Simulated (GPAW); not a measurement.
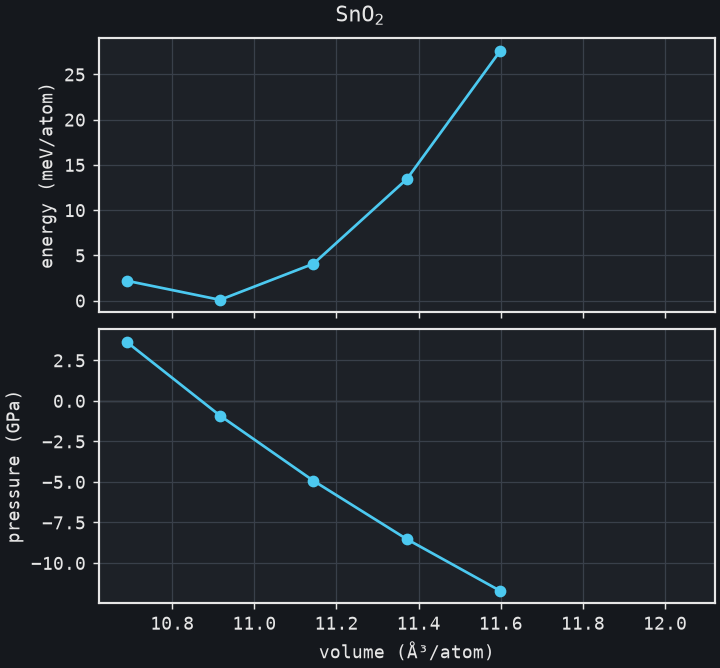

The picture above shows the energy and pressure against volume for SnO₂, space group Fm-3m (No. 225).

Cell as given: a = 3.640 Å, b = 3.640 Å, c = 3.640 Å, α = 60.00°, β = 60.00°, γ = 60.00°; 3 atoms.

Calculation (GPAW 26.7.0): PAW DFT in plane waves, on a grid or in atomic orbitals, no spin polarisation; energies at scaled volumes of the given cell, shape and fractions fixed, counted from the fit's minimum, third-order Birch-Murnaghan fit. Level: PBEsol.

```tsv
setting	value
k mesh	9×9×9
occupations	Fermi–Dirac
smearing width	0.05 eV
potentials	PAW data sets made by gpaw setup for the functional
wave cutoff	800 eV
program settings	basis pw
```

The points at volume 11.83 Å³/atom and 12.05 Å³/atom are left out of the plot. What values does the calculation give there?

```json
{"volume (Å³/atom)": "11.83", "energy (meV/atom)": "46.11", "pressure (GPa)": "-14.54"}
{"volume (Å³/atom)": "12.05", "energy (meV/atom)": "68.33", "pressure (GPa)": "-17.02"}
```

The PBEsol equation of state behind this (3 atoms in its input) took 2.9 min of wall time on one thread of Arm Neoverse V2. The host was shared, so the time is rough.
